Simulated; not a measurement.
PbS

Space group Fm-3m; the calculation finds a residual pressure of about 2 GPa at this fixed cell.

Input file:

```
crystal:
  lattice:
    - [0.0, 2.96575, 2.96575]
    - [2.96575, 0.0, 2.96575]
    - [2.96575, 2.96575, 0.0]
  atoms:
    - { symbol: Pb, position: [0.0, 0.0, 0.0] }
    - { symbol: S, position: [0.5, 0.5, 0.5] }
basis:
  ecutwfc: 420
  fft_grid_basis: typed
kpoints:
  mp_grid: { grid: [10, 10, 10] }
hamiltonian:
  xc: pbe
  pseudopotentials: { kind: paw }
scf:
  occupations: { method: gaussian, width: 0.05 }
output:
  forces: true
  stress: true
  eigenvalues: true
  bader: true
  write_density: true
  volumetric_format: npy
  elf: true
```

Launched as:

```sh
dft run input.yaml --threads 1 --pin off --max-ram 3072MiB --backend cpu --events-out ev --progress --plain --runs-dir out
```

The picture shows the conventional cell (a = 5.93 Å, b = 5.93 Å, c = 5.93 Å, α = 90.00°, β = 90.00°, γ = 90.00°).

All numbers below come from an electronic-structure code, DFT PBE, scalar-relativistic, plane waves, PAW.

### What will a map of ρ − Σ ρ(atoms) show?

Pb–S (2.97 Å): Δρ is +0.02 e/Å³ at the midpoint.
- Over the whole cell, outside the masked cores, the largest gain, 0.05 e/Å³, lies 1.0 Å from a sulfur nucleus, and the largest loss, 0.03 e/Å³, lies 1.3 Å from a lead nucleus.
- In all about 0.21 e an atom is rearranged against the free atoms.
- Bader charges: Pb +1.00 and S −1.00 e.

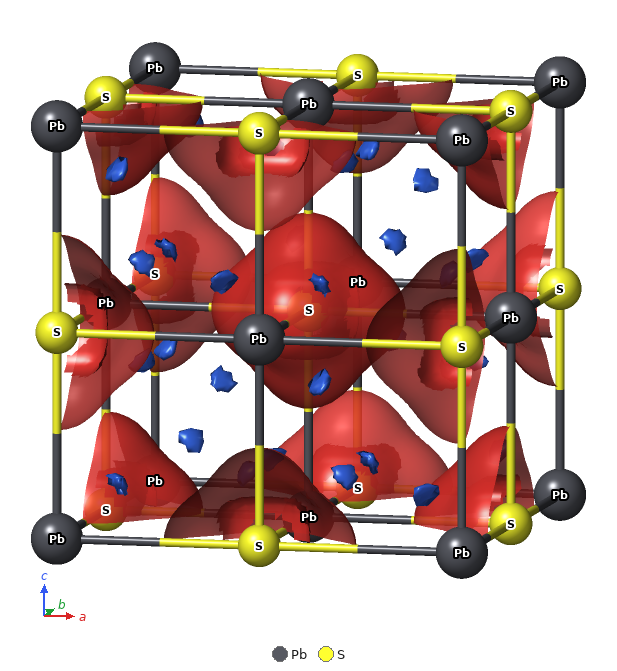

Computed deformation density: red surfaces at +0.03 and blue ones at −0.03 e/Å³, in the conventional cell seen slightly off an axis (the regions close to the nuclei are left out).

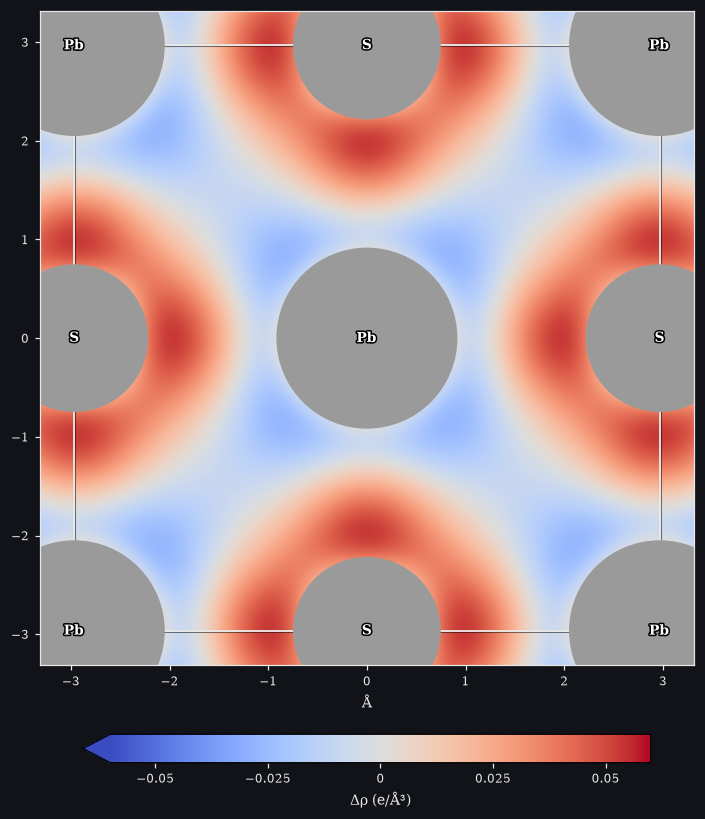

Computed deformation density: a map on the (010) plane of the conventional cell, with grey discs over the atomic cores.

Cores are masked to 0.9 Å (Pb) and 0.7 Å (S).

The plotted fields are those of the smooth pseudo-waves, so they aren't physical inside the PAW spheres.

Run time: 8.1 s on 1 thread of Arm Neoverse V2 (shared host), peak memory 0.33 GiB.
